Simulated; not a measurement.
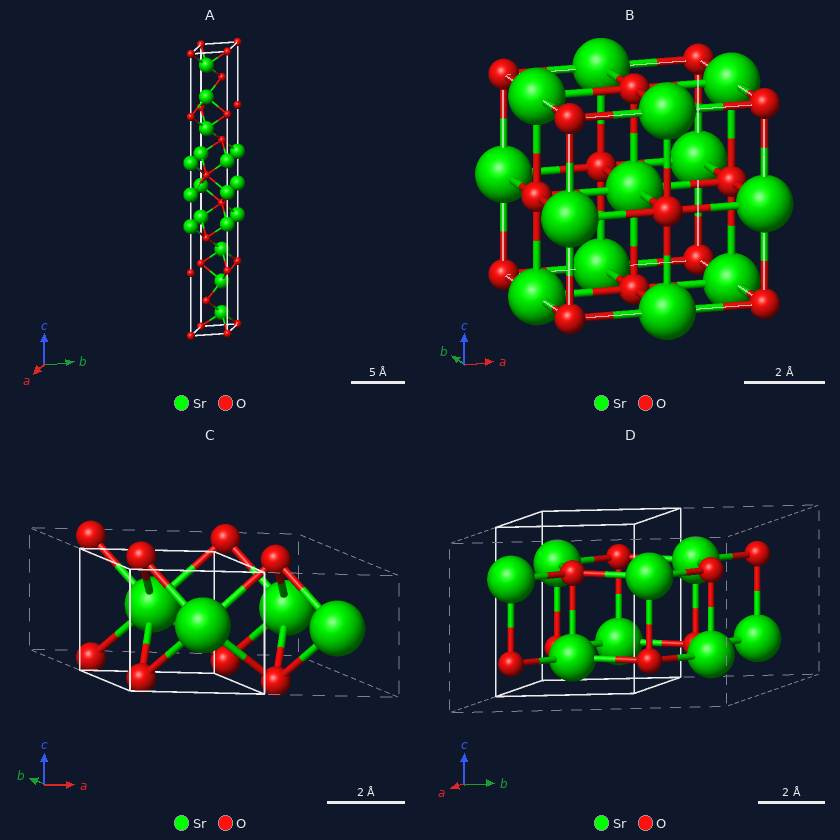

Four structures of SrO, each relaxed to rest (conventional cells in solid outline, small ones repeated, each panel with its own scale). Method: DFT PBE, scalar-relativistic, plane waves, PAW, without spin polarisation.

**Give the type and space group of each panel.**

A: 18 atoms a cell on a rhombohedral (trigonal R) lattice, R-3m; B: rock salt (NaCl type), Fm-3m; C: tungsten carbide (WC) type, P-6m2; D: 4 atoms a cell on a primitive hexagonal lattice, P6_3/mmc.

**Rank them by energy, lowest first.**

B, then D (+51 meV/atom), A (+103 meV/atom) and C (+206 meV/atom), energies at zero smearing.

**Collect the results in a table.**

| panel | structure | E − E(lowest) (meV/atom) | volume (Å³/atom) | gap (eV) |
| --- | --- | --- | --- | --- |
| B | Fm-3m | 0 | 17.5 | 3.33 |
| D | P6_3/mmc | 51 | 20.7 | 2.61 |
| A | R-3m | 103 | 17.6 | 3.50 |
| C | P-6m2 | 206 | 17.3 | 2.81 |

Some of these may be structure types tried for this composition rather than known phases, and the most stable form need not be among them. Gaps are taken on the k-mesh, the band path or extra points of each run.

Wall time of the runs: PBE single point (4 atoms), 0.95 s on 4 threads; PBE cell relaxation (3 runs, 2 to 6 atoms), 7.7 to 16 s each on one thread. They ran on various Arm Neoverse and Intel Xeon processors. This isn't a like-for-like benchmark. The hosts were shared, so the times are rough. The program was a development build.
